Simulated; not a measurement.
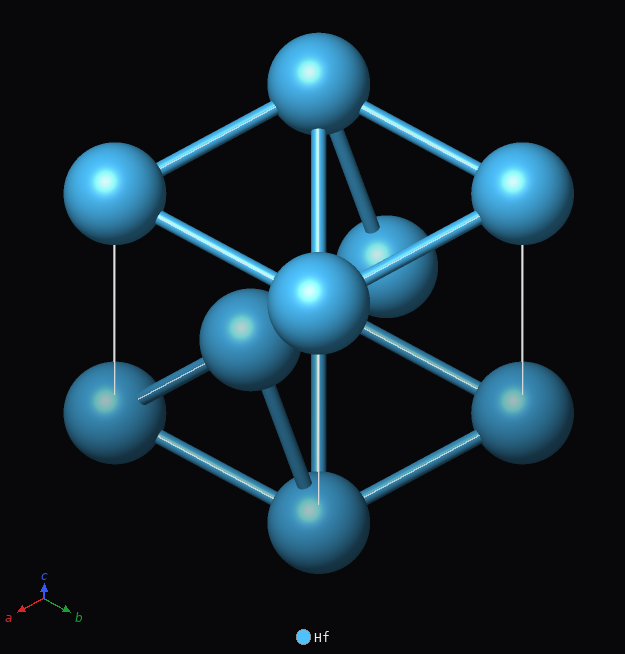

This ball-and-stick model is shown along [111]. The conventional unit cell is drawn as a box.

Cell parameters: a = 3.09 Å, b = 3.09 Å, c = 7.92 Å, α = 90.00°, β = 90.00°, γ = 120.00°.

Treated as bonds: Hf–Hf up to 3.46 Å (cut-off distances).

The composition is Hf.

Question: Give the crystal system and centring.

Answer: Rhombohedral (trigonal R) lattice; the crystal system is trigonal.

Question: What extended units do the bonds make?

Answer: The bonds build a three-dimensional framework.

The cell started as a structure as deposited in the Crystallography Open Database. The cell was then strained or its atoms displaced on purpose. The program was used for an electronic-structure calculation on it.

The run behind this needed 7.9 s of wall time on one thread of Intel Xeon Platinum 8375C (Ice Lake), with a peak memory of 0.47 GiB. The host was shared, so the time is rough. The program was a development build.
